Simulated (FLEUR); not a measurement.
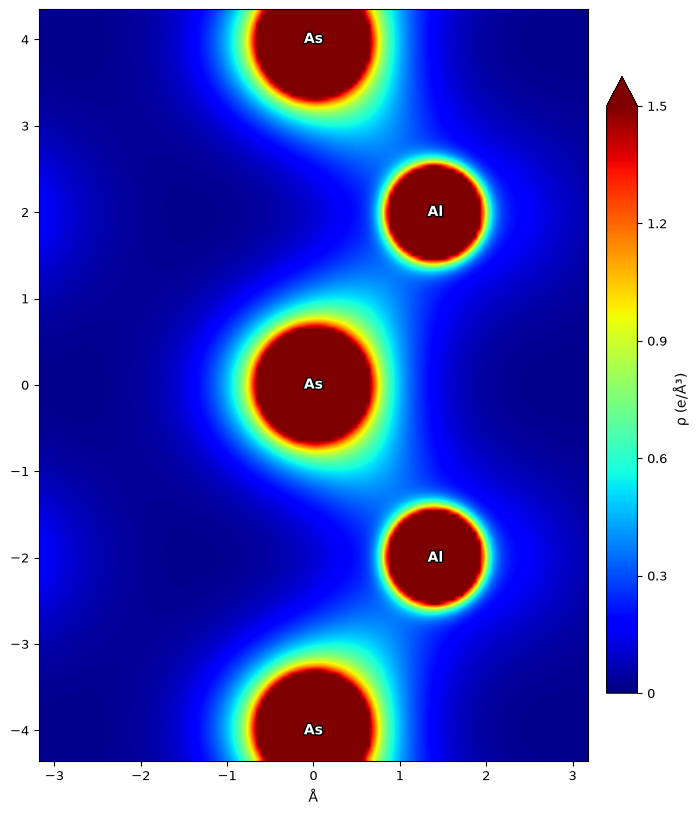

*AlAs. Total electron density on the (110) plane of the conventional cell.*

Space group F-43m; spin-polarised.

Computed with FLEUR MaX-R8.1 (later development tree), Kohn-Sham DFT of a periodic cell, WC with D3, all-electron.

Read the bonding off the picture.

- The plane passes through As and Al nuclei.
- Al–As (2.45 Å): ρ at the midpoint is about 0.48 e/Å³.
- Between the atoms the lowest density in this plane is 0.02 e/Å³.

Metal or insulator at this level of theory?

It is gapped, with a Kohn–Sham gap of 1.3 eV on the k-point mesh, an upper bound to the gap of this method.

The FLEUR run behind this (2 atoms in its input) took 2.3 min (wall time) on one thread of Arm Neoverse V1. The host was shared with other jobs, which can slow a run.
